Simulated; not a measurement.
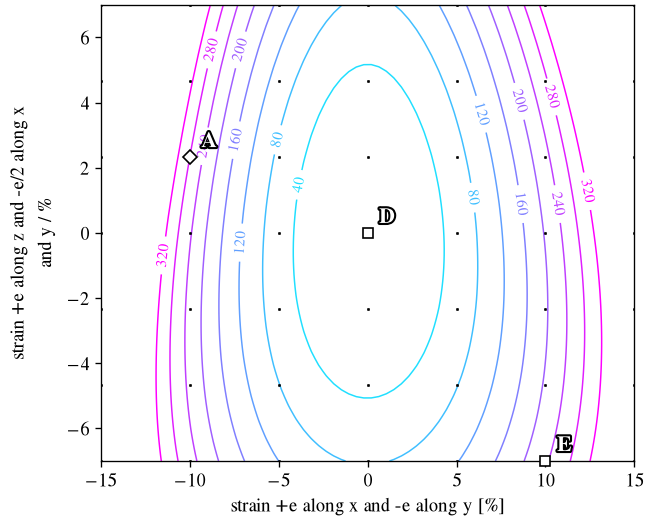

WSe₂ (P-6m2, No. 187; 3 atoms in the cell). 
- The energy is mapped over two homogeneous strains (x along [1 0 0], y along [1 2 0], z along [0 0 1] of the conventional cell).
- Coordinates scanned: (1) strain +e along x and -e along y; (2) strain +e along z and -e/2 along x and y.
- Nothing is relaxed (fractional coordinates fixed).
- The scan uses a 7 × 7 grid.
- Points are written as (first, second).
- All energies are given in meV/atom relative to the lowest grid point.
- The band gap closes in part of the range.
- Theory: DFT PBE+D3(BJ), scalar-relativistic, plane waves, PAW. Settings: cutoff 420 eV, k-mesh 9×9×4 in the order of the run's cell vectors, gaussian smearing 0.05 eV, no spin polarisation.

In the figure: contour lines labelled in meV/atom (none above 320), dots at the grid points, lettered points. Between grid points the surface is interpolated.

Is D the lowest point of the computed grid?

Answer. Yes. D, at (0 %, 0.00 %), has the lowest energy of the grid.

Which space group has the cell at each letter?

Answer. A: Amm2; D: P-6m2; E: Amm2.

What kind of point is each of A, D: minimum, saddle, maximum or slope?

Answer. A: on a slope; D: minimum. (In these two coordinates alone; a stationary point may lie a little off the grid point.)

PAW datasets: the set soft_1.

Time and hardware: the run behind this (3 atoms in its input) needed 19 min of wall time on one thread of Arm Neoverse N1. Launch command: `dft run input.yaml --threads 1 --pin off --max-ram 2048MiB --backend cpu --events-out ev --progress --plain --runs-dir out`. The host was shared, so the time is rough. The program was a development build.
